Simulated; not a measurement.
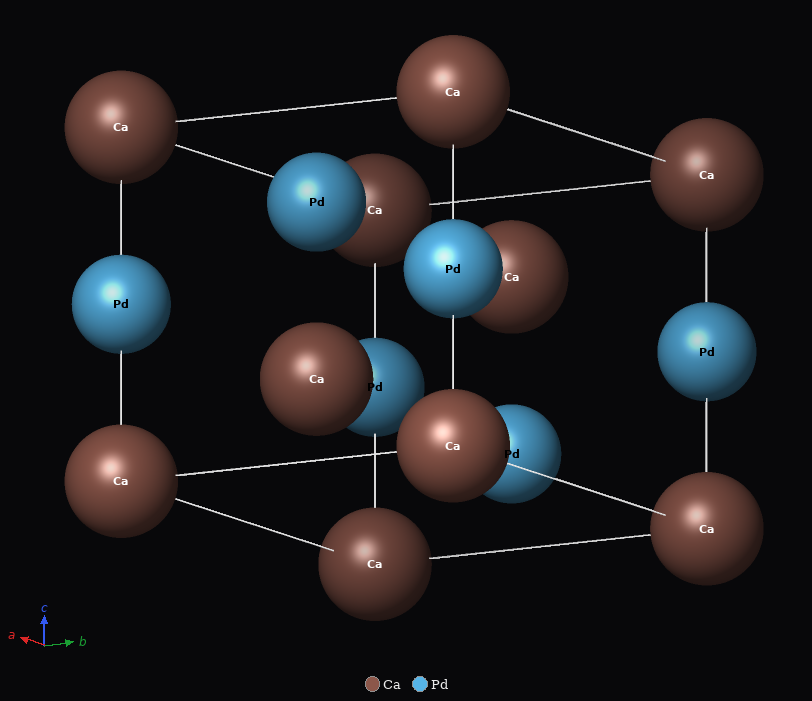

The image is a spheres-only drawing of a crystal, viewed from a general direction. The conventional unit cell is outlined; an atom on or near a face, edge or corner is repeated at each equivalent position.

CaPd, space group R-3m (No. 166), a = 5.37 Å, b = 5.37 Å, c = 5.85 Å, α = 90.00°, β = 90.00°, γ = 120.00°.

All computed values are from DFT PBEsol, scalar-relativistic, plane waves, PAW. Settings: a cutoff energy of 420 eV, k-points about 0.14 Å⁻¹ apart, Gaussian smearing of 0.1 eV, no spin polarisation.

**Classify it as metallic or gapped, with the value.**

No gap: in this calculation bands cross the Fermi level.

**Which way would the volume go on relaxing?**

The computed pressure is -6.4 GPa (stretched: it would shrink).

It derives from a structure listed in the Materials Project. The cell was then strained or its atoms displaced on purpose. An electronic-structure calculation with the program was run on it.

At this level of theory the cell isn't at rest (stretched, at -6 GPa), so its distances can differ from those at equilibrium, the more so the softer the solid.

The PBEsol single point behind this (2 atoms in its input) took 15 s of wall time on one thread (processor not recorded). The command was `dft run input.yaml --threads 1 --pin off --max-ram 1331MiB --backend cpu --events-out ev --progress --plain --runs-dir out`. The program was a development build.
